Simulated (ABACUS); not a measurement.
## Single-point calculation at one volume of an equation of state, with input and output: Ge (part 2 of 2)

Ge (I4₁/amd, 2 atoms in the cell); Kohn-Sham DFT of a periodic cell, SCAN, SG15 ONCV 1.2 PBE, no spin polarisation (ABACUS 3.10.1); cutoff 1238.12 eV, 7×7×7 k-mesh, fermi-dirac of 0.05 eV. The structure derives from a Materials Project entry. It belongs to a series of runs on one base structure; here: volume scaled by 0.98.

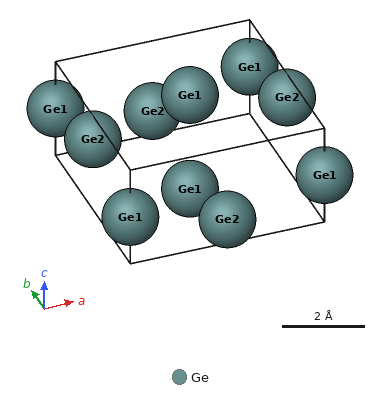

*The structure as given in the input (spheres-only view of the cell 2 times as large as that of the calculation, set on its symmetry axes, seen at an oblique angle; atoms are numbered from 1 in the order of the input).*

**Log, continued**
```
----------------------------------------------------------
 E_KohnSham     -281.4873574762      -3829.8319766398
 E_Harris       -281.4945708713      -3829.9301199144
 E_Fermi        1.0469235049         14.2441250374
----------------------------------------------------------

 PW ALGORITHM --------------- ION=   1  ELEC=   7--------------------------------

 Density error is 8.95466502362e-08
                          Error Threshold = 4.26549787761e-09
----------------------------------------------------------
     Energy           Rydberg                 eV
----------------------------------------------------------
 E_KohnSham     -281.4873598184      -3829.8320085067
 E_Harris       -281.4879925616      -3829.8406174196
 E_Fermi        1.0469437592         14.2444006101
----------------------------------------------------------

 PW ALGORITHM --------------- ION=   1  ELEC=   8--------------------------------

 Density error is 1.26146566577e-08
                          Error Threshold = 3.19809465129e-10
----------------------------------------------------------
     Energy           Rydberg                 eV
----------------------------------------------------------
 E_KohnSham     -281.4873602440      -3829.8320142970
 E_Harris       -281.4875941608      -3829.8351968978
 E_Fermi        1.0469282472         14.2441895585
----------------------------------------------------------

 PW ALGORITHM --------------- ION=   1  ELEC=   9--------------------------------

 Density error is 4.95510103688e-08
                          Error Threshold = 4.50523452061e-11
----------------------------------------------------------
     Energy           Rydberg                 eV
----------------------------------------------------------
 E_KohnSham     -281.4873603819      -3829.8320161739
 E_Harris       -281.4885235366      -3829.8478417052
 E_Fermi        1.0469052578         14.2438767726
----------------------------------------------------------

 PW ALGORITHM --------------- ION=   1  ELEC=  10--------------------------------

 Density error is 4.88538682198e-09
                          Error Threshold = 4.50523452061e-11
----------------------------------------------------------
     Energy           Rydberg                 eV
----------------------------------------------------------
 E_KohnSham     -281.4873603668      -3829.8320159681
 E_KS(sigma->0) -281.4870770998      -3829.8281619230
 E_Harris       -281.4878610039      -3829.8388274857
 E_band         -9.2228571502        -125.4834090828
 E_one_elec     -80.9190211534       -1100.9597642691
 E_Hartree      58.2513508574        792.5502878578
 E_xc           -33.2221353931       -452.0103410730
 E_Ewald        -225.5969881438      -3069.4044903935
 E_entropy(-TS) -0.0005665340        -0.0077080904
 E_descf        0.0000000000         0.0000000000
 E_exx          0.0000000000         0.0000000000
 E_Fermi        1.0469051272         14.2438749949
----------------------------------------------------------

 charge density convergence is achieved
 final etot is -3829.832016 eV
 EFERMI = 14.243874995 eV

 STATE ENERGY(eV) AND OCCUPATIONS    NSPIN == 1
 1/10 kpoint (Cartesian) = 0.0000 0.0000 0.0000 (3563 pws)
       1       -9.92223     0.00583090
       2       -9.84844     0.00583090
       3       -9.82311     0.00583090
       4       -9.80268     0.00583090
       5       -9.67324     0.00583090
       6       -9.67324     0.00583090
       7       -9.65192     0.00583090
       8       -9.65192     0.00583090
       9       -9.57379     0.00583090
      10       -9.52945     0.00583090
      11       0.286787     0.00583090
      12        10.0842     0.00583090
      13        11.7460     0.00583090
      14        11.7460     0.00583090
      15        18.0616    4.03282e-36
      16        22.0754    5.52457e-71
      17        22.0754    5.52457e-71
      18        22.8739    6.39517e-78

 2/10 kpoint (Cartesian) = -0.036879 -0.040966 0.019751 (3576 pws)
       1       -9.91153      0.0466472
       2       -9.81631      0.0466472
       3       -9.81051      0.0466472
       4       -9.76621      0.0466472
       5       -9.69463      0.0466472
       6       -9.68884      0.0466472
       7       -9.66036      0.0466472
       8       -9.65982      0.0466472
       9       -9.57874      0.0466472
      10       -9.53883      0.0466472
      11       0.813591      0.0466472
      12        9.50964      0.0466472
      13        11.7819      0.0466472
      14        13.2853      0.0466472
      15        18.9983    2.35503e-43
      16        19.2033    3.90801e-45
      17        19.8509    9.27312e-51
      18        21.0765    2.09483e-61

 3/10 kpoint (Cartesian) = -0.073758 -0.081932 0.039502 (3591 pws)
       1       -9.88517      0.0466472
       2       -9.78550      0.0466472
       3       -9.77291      0.0466472
       4       -9.73753      0.0466472
       5       -9.73232      0.0466472
       6       -9.68465      0.0466472
       7       -9.67963      0.0466472
       8       -9.64388      0.0466472
       9       -9.59138      0.0466472
      10       -9.55813      0.0466472
      11        2.38889      0.0466472
      12        9.32541      0.0466472
      13        12.0971      0.0466472
      14        14.0028      0.0462743
      15        15.6689    1.95675e-14
      16        16.6347    7.98720e-23
      17        19.4230    4.82894e-47
      18        19.4510    2.75864e-47

 4/10 kpoint (Cartesian) = -0.11064 -0.12290 0.059253 (3595 pws)
       1       -9.86343      0.0466472
       2       -9.79082      0.0466472
       3       -9.78872      0.0466472
       4       -9.75103      0.0466472
       5       -9.73469      0.0466472
       6       -9.70576      0.0466472
       7       -9.62432      0.0466472
       8       -9.60426      0.0466472
       9       -9.59486      0.0466472
      10       -9.56904      0.0466472
      11        4.90329      0.0466472
      12        8.57681      0.0466472
      13        11.2145      0.0466472
      14        12.7182      0.0466472
      15        12.9101      0.0466472
      16        17.3618    3.86197e-29
      17        17.9961    1.19610e-34
      18        19.7896    3.15805e-50

 5/10 kpoint (Cartesian) = -0.036879 -0.096086 0.039502 (3588 pws)
       1       -9.89375      0.0466472
       2       -9.79029      0.0466472
       3       -9.76962      0.0466472
       4       -9.73141      0.0466472
       5       -9.71255      0.0466472
       6       -9.70215      0.0466472
       7       -9.69071      0.0466472
       8       -9.64649      0.0466472
       9       -9.58620      0.0466472
      10       -9.54916      0.0466472
      11        2.15390      0.0466472
      12        9.82616      0.0466472
      13        13.1531      0.0466472
      14        14.3184     0.00858090
      15        15.1218    1.10431e-09
      16        15.4820    8.22233e-13
      17        19.6493    5.22151e-49
      18        19.8471    9.99386e-51

 6/10 kpoint (Cartesian) = -0.036879 -0.15121 0.059253 (3600 pws)
       1       -9.87525      0.0932945
       2       -9.79131      0.0932945
       3       -9.77027      0.0932945
       4       -9.74919      0.0932945
       5       -9.72635      0.0932945
       6       -9.71607      0.0932945
       7       -9.65429      0.0932945
       8       -9.60057      0.0932945
       9       -9.58599      0.0932945
      10       -9.55838      0.0932945
      11        4.47440      0.0932945
      12        9.47806      0.0932945
      13        11.1346      0.0932945
      14        12.1313      0.0932945
      15        14.2972      0.0238731
      16        16.4915    2.80064e-21
      17        17.9462    6.48590e-34
      18        19.5151    1.52889e-47

[... levels at 4 further k points ...]

------------------------------------------------------------------------------------------
 TOTAL-FORCE (eV/Angstrom)
------------------------------------------------------------------------------------------
                       Ge1         0.0000000000         0.0000000000         0.0000000000
                       Ge2         0.0000000000         0.0000000000         0.0000000000
------------------------------------------------------------------------------------------

----------------------------------------------------------------
 TOTAL-STRESS (KBAR)
----------------------------------------------------------------
       -22.4822550498         8.2052735814         0.0000000003
         8.2052735814        -4.2531687873        -0.0000000004
         0.0000000003        -0.0000000004       -25.6315372254
----------------------------------------------------------------
 TOTAL-PRESSURE: -17.455654 KBAR

 --------------------------------------------
 !FINAL_ETOT_IS -3829.8320159681375117 eV
 --------------------------------------------
```

**Standard output**
```
ABACUS v3.10.1

               Atomic-orbital Based Ab-initio Computation at UStc

 dft_functional readin is: scan
 dft_functional in pseudopot file is: PBE
 Please make sure this is what you need

%%%%%%%%%%%%%%%%%%%%%%%%%%%%%%%%%%%%%%%%%%%%%%%%%%%%%%%%%%%%%%%%%%%%%%%%%%%%%%%%%%%%%%%%%%%%%%%%%%%%%%%%%
 Warning: the number of valence electrons in pseudopotential > 4 for Ge: [Ar] 3d10 4s2 4p2
 Pseudopotentials with additional electrons can yield (more) accurate outcomes, but may be less efficient.
 If you're confident that your chosen pseudopotential is appropriate, you can safely ignore this warning.
%%%%%%%%%%%%%%%%%%%%%%%%%%%%%%%%%%%%%%%%%%%%%%%%%%%%%%%%%%%%%%%%%%%%%%%%%%%%%%%%%%%%%%%%%%%%%%%%%%%%%%%%%

 UNIFORM GRID DIM        : 45 * 45 * 45
 UNIFORM GRID DIM(BIG)   : 45 * 45 * 45
 ---------------------------------------------------------
 Self-consistent calculations for electrons
 ---------------------------------------------------------
 SPIN    KPOINTS         PROCESSORS  THREADS
 1       40              4           4
 ---------------------------------------------------------
 Use plane wave basis
 ---------------------------------------------------------
 ELEMENT NATOM       XC
 Ge      2
 ---------------------------------------------------------
 Initial plane wave basis and FFT box
 ---------------------------------------------------------
 -------------------------------------------
 SELF-CONSISTENT :
 -------------------------------------------
 START CHARGE      : atomic
 ITER       ETOT/eV          EDIFF/eV         DRHO         DKIN
 DA1     -3.82612753e+03   0.00000000e+00   4.5261e-02   8.2828e-01
 DA2     -3.82952933e+03  -3.40179661e+00   1.8893e-03   3.6348e-01
 DA3     -3.82976119e+03  -2.31856607e-01   9.7589e-04   2.7170e-01
 DA4     -3.82982301e+03  -6.18222946e-02   4.9664e-04   5.3357e-03
 DA5     -3.82983191e+03  -8.89808101e-03   2.5616e-06   7.4905e-03
 DA6     -3.82983198e+03  -7.07379874e-05   1.1943e-06   1.8635e-03
 DA7     -3.82983201e+03  -3.18668582e-05   8.9547e-08   1.6230e-03
 DA8     -3.82983201e+03  -5.79028238e-06   1.2615e-08   1.0719e-03
 DA9     -3.82983202e+03  -1.87690908e-06   4.9551e-08   5.7641e-04
 DA10    -3.82983202e+03   2.05730642e-07   4.8854e-09   5.4933e-04
----------------------------------------------------------------
 TOTAL-STRESS (KBAR)
----------------------------------------------------------------
       -22.4822550498         8.2052735814         0.0000000003
         8.2052735814        -4.2531687873        -0.0000000004
         0.0000000003        -0.0000000004       -25.6315372254
----------------------------------------------------------------
 TOTAL-PRESSURE: -17.455654 KBAR
```

This output came from the following input.

**Input**
```python
"""ABACUS run from a structure file: ASE reads it, the script writes STRU, KPT and INPUT."""
import re
import subprocess
from ase.io import read
from ase.units import Bohr

atoms = read("Ge.cif")
atoms = atoms[(-atoms.numbers).argsort(kind="stable")]  # ABACUS lists atoms element by element
pseudo = {'Ge': 'Ge_ONCV_PBE-1.2.upf'}
orbital = {}
magmoms = None
kmesh = [7, 7, 7]
params = {
    'suffix': 'Ge',
    'calculation': 'scf',
    'basis_type': 'pw',
    'pseudo_dir': './',
    'symmetry': 1,
    'dft_functional': 'scan',
    'ecutwfc': 91,
    'pseudo_rcut': 10,
    'nspin': 1,
    'nbands': 18,
    'ks_solver': 'dav',
    'smearing_method': 'fd',
    'smearing_sigma': 0.00367493,
    'scf_thr': 1e-08,
    'scf_nmax': 100,
    'mixing_type': 'broyden',
    'mixing_beta': 0.7,
    'cal_force': 1,
    'cal_stress': 1,
    'mixing_tau': 1,
    'kpar': 4,
}

symbols = atoms.get_chemical_symbols()
elements = list(dict.fromkeys(symbols))
lines = ["ATOMIC_SPECIES"] + [f"{e} {atoms.get_masses()[symbols.index(e)]:.4f} {pseudo[e]}" for e in elements]
if orbital:
    lines += ["", "NUMERICAL_ORBITAL"] + [orbital[e] for e in elements]
lines += ["", "LATTICE_CONSTANT", f"{1 / Bohr:.10f}", "", "LATTICE_VECTORS"]
lines += [" ".join(f"{x:.10f}" for x in v) for v in atoms.cell]
lines += ["", "ATOMIC_POSITIONS", "Direct"]
for e in elements:
    lines += ["", e, "0.0", str(symbols.count(e))]
    for i, p in enumerate(atoms.get_scaled_positions(wrap=False)):
        if symbols[i] == e:
            mag = "" if magmoms is None else " mag " + " ".join(str(x) for x in (magmoms[i] if isinstance(magmoms[i], list) else [magmoms[i]]))
            lines.append(" ".join(f"{x:.10f}" for x in p) + " 1 1 1" + mag)
open("STRU", "w").write("\n".join(lines) + "\n")
open("KPT", "w").write("K_POINTS\n0\nGamma\n%d %d %d 0 0 0\n" % tuple(kmesh))
open("INPUT", "w").write("INPUT_PARAMETERS\n" + "".join(f"{k:<20s}{v}\n" for k, v in params.items()))

done = subprocess.run(['mpirun', '-np', '4', 'abacus'])
if done.returncode:
    raise SystemExit(done.returncode)
log = open("OUT.Ge/running_scf.log").read()
print("final energy (eV):", re.findall(r"FINAL_ETOT_IS (\S+)", log))
```

**File Ge.cif**
```
data_Ge
_cell_length_a 3.87366639
_cell_length_b 3.87366639
_cell_length_c 3.87366639
_cell_angle_alpha 97.37698365
_cell_angle_beta 97.37698365
_cell_angle_gamma 138.00520065
_space_group_name_H-M_alt 'P1'
_space_group_name_Hall 'P 1'
_space_group_IT_number 1
loop_
_space_group_symop_operation_xyz
'x,y,z'
loop_
_atom_site_label
_atom_site_type_symbol
_atom_site_symmetry_multiplicity
_atom_site_Wyckoff_symbol
_atom_site_fract_x
_atom_site_fract_y
_atom_site_fract_z
_atom_site_occupancy
Ge1 Ge 1 a 0.5000000000 0.5000000000 0.0000000000 1
Ge2 Ge 1 a 0.2500000000 0.7500000000 0.5000000000 1
```

**File INPUT**
```
INPUT_PARAMETERS
suffix              Ge
calculation         scf
basis_type          pw
pseudo_dir          ./
symmetry            1
dft_functional      scan
ecutwfc             91
pseudo_rcut         10
nspin               1
nbands              18
ks_solver           dav
smearing_method     fd
smearing_sigma      0.00367493
scf_thr             1e-08
scf_nmax            100
mixing_type         broyden
mixing_beta         0.7
cal_force           1
cal_stress          1
mixing_tau          1
kpar                4
```

**File STRU**
```
ATOMIC_SPECIES
Ge 72.6300 Ge_ONCV_PBE-1.2.upf

LATTICE_CONSTANT
1.8897261258

LATTICE_VECTORS
3.8736663900 0.0000000000 0.0000000000
-2.8789303923 2.5917274350 0.0000000000
-0.4973679991 -1.2958637183 3.6164421187

ATOMIC_POSITIONS
Direct

Ge
0.0
2
0.5000000000 0.5000000000 0.0000000000 1 1 1
0.2500000000 0.7500000000 0.5000000000 1 1 1
```

**File KPT**
```
K_POINTS
0
Gamma
7 7 7 0 0 0
```

Run as:
```bash
OMP_NUM_THREADS=1 python run_abacus.py > log
```

**Results in brief**

| quantity | value |
| --- | --- |
| outcome | converged |
| space group (tolerance 0.01 Å) | I4₁/amd (141) |
| electrons treated | 28 |
| free energy | −3829.8320 eV |
| Fermi energy | 14.244 eV |
| gap on the k-point mesh | none (metallic) |
| pressure | −1.75 GPa |
| largest force (length of the vector) | under 0.001 eV/Å |
| hardware | 4 threads of Intel Xeon (Sapphire Rapids), 16 GiB of memory available, shared host |
